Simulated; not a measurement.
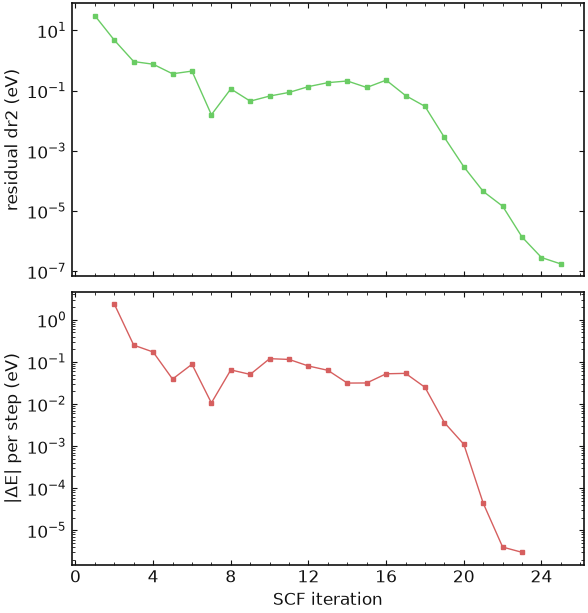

The plot shows the SCF iterations of a calculation: density residual dr2, step-to-step change of the Harris–Foulkes energy. Energy differences below 3 × 10⁻⁶ eV aren't drawn.

The run: NaFeO$_{2}$ (R-3m, 4 atoms in the cell), by the program, DFT LDA+U, scalar-relativistic, plane waves, PAW; cutoff 420 eV, 10×10×10 k-mesh, Gaussian smearing of 0.05 eV, non-collinear spins, U = 3 eV on Fe d.

**Did the calculation converge?**

It did not finish: the time limit cut it off after 25 iterations. The residual is still falling at the last step (down to 1.8 × 10⁻⁷). The program keeps the magnetisation out of the quasi-Newton mixer until iteration 16 and then restarts the mixer with it. From the first spectrum the program read the system as a metal and chose the Kerker preconditioner.

**Read the residual at the first and at the last step drawn.**

It starts near 30 and ends near 2 × 10⁻⁷ eV.

Timing: the LDA+U single point behind this (4 atoms in its input) was stopped at its time limit after 5.9 min of wall time on 4 threads of Arm Neoverse V2, with a peak memory of 4 GiB. The host was shared, and the program was a development build.
